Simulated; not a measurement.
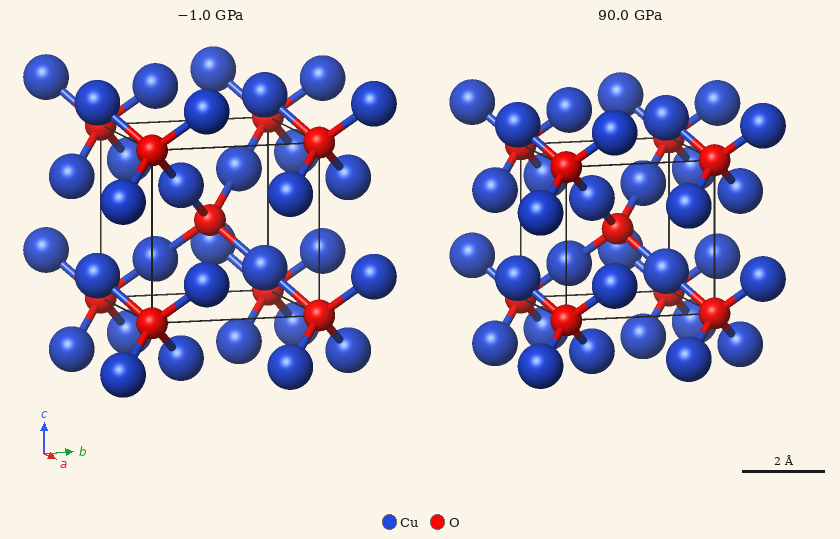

A crystal of Cu₂O (set up in Pn-3m), relaxed (cell and atoms) at several target pressures. The picture shows the first and the last member. A ball-and-stick model of the cell of the calculation, seen slightly off an axis.

Computed with an electronic-structure code: DFT PBE, scalar-relativistic, plane waves, PAW. Settings: plane-wave cutoff 420 eV; k-point mesh 8 × 8 × 8 at −1.0 to 12.0, 10 × 10 × 10 at 25.0 to 90.0 GPa; occupations gaussian; smearing width 0.02 eV; no spin polarisation; cell and atoms relaxed; force threshold 0.008 eV/Å.

```
pressure (GPa)  volume (Å³/atom)  a (Å)
          −1.0            13.366  4.312
           0.0            13.235  4.298
           1.0            13.113  4.285
           4.0                 ?      ?
          12.0            12.128  4.175
          25.0            11.333  4.082
          50.0            10.325  3.957
          90.0             9.317  3.824
```

> Estimate the missing row from the others, and compare with the calculation.

Murnaghan's form V = V₀(1 + B′P/B₀)^(−1/B′), with V₀ = 13.235 Å³ from the row at zero pressure, fits the other rows with B₀ = 115 GPa and B′ = 4.10 (largest miss 0.014 Å³). At 4.0 GPa it gives 13.235 × (1 + 4.10 × 4.0/115)^(−1/4.10) = 12.812 Å³ per atom. The calculation gives 12.800 Å³/atom (a = 4.251 Å). The estimate is 0.012 Å³/atom too high. From the first member to the last: Cu–O 1.867 → 1.656 Å.

The whole series:

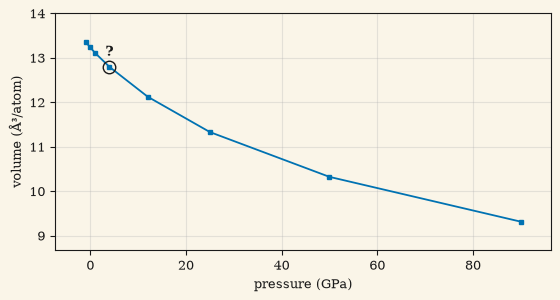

Cost: 8 of the runs behind this (inputs of 6 atoms) took 32 to 78 s of wall time each (median 59 s), on one thread of Arm Neoverse N1 or Arm Neoverse V1. For example: PBE cell relaxation, 64 s. Launch command: `dft run input.yaml --threads 1 --pin off --max-ram 2560MiB --backend cpu --events-out ev --progress --plain --runs-dir out`. The hosts were shared with other jobs. The program was a development build.
